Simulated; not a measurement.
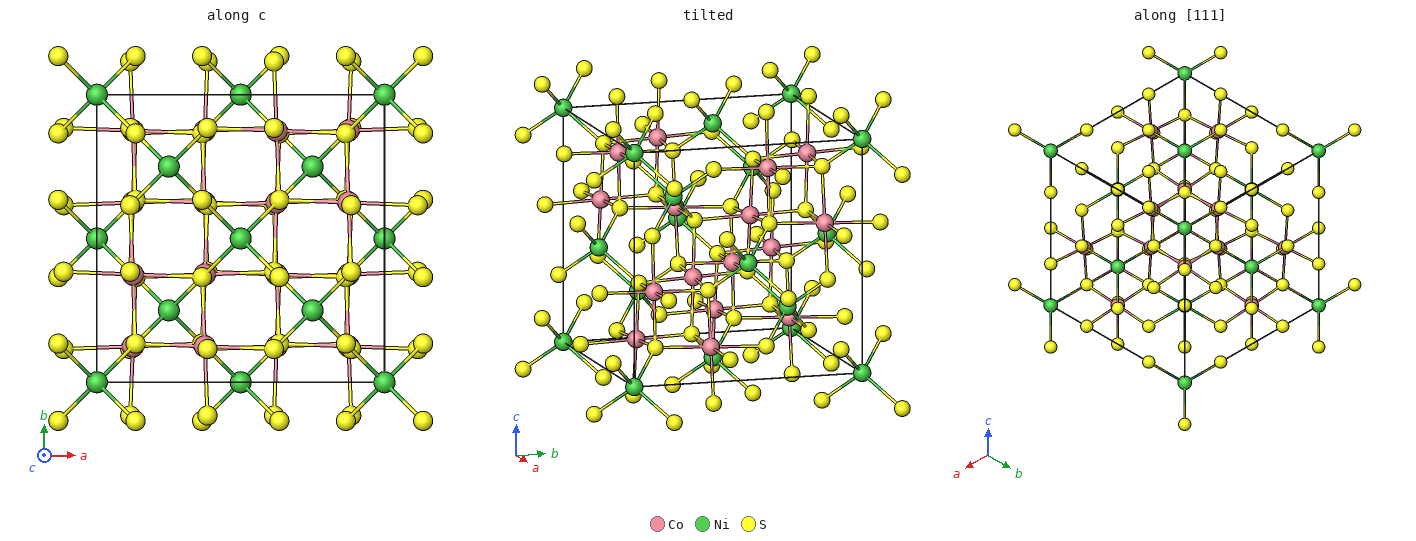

An orthographic ball-and-stick view of the structure, along the c axis, slightly off an axis and along [111]. The frame is the conventional unit cell; atoms at its boundary are shown with their periodic copies. Some neighbours outside the box are added.

Bonds shown: Co–S up to 2.84 Å, Ni–S up to 2.74 Å (cut-off distances).

The composition is Co₂NiS₄.

### What is the name of this structure type?

Spinel.

### What are the neighbours of Ni?

Each Ni has four S in a tetrahedral arrangement.

### What is the coordination of S?

Each S has three Co and one Ni.

### Describe the connectivity.

The bonds build a three-dimensional framework.

It goes back to a structure listed in the Materials Project. Earlier steps of the study may have refined or changed the cell and positions. The program was used for an electronic-structure calculation on it.

Run time: the r2SCAN single point behind this (14 atoms in its input) took 4.2 min of wall time on 4 threads of Arm Neoverse V2, with a peak memory of 2.5 GiB. The host was shared, and the program was a development build.
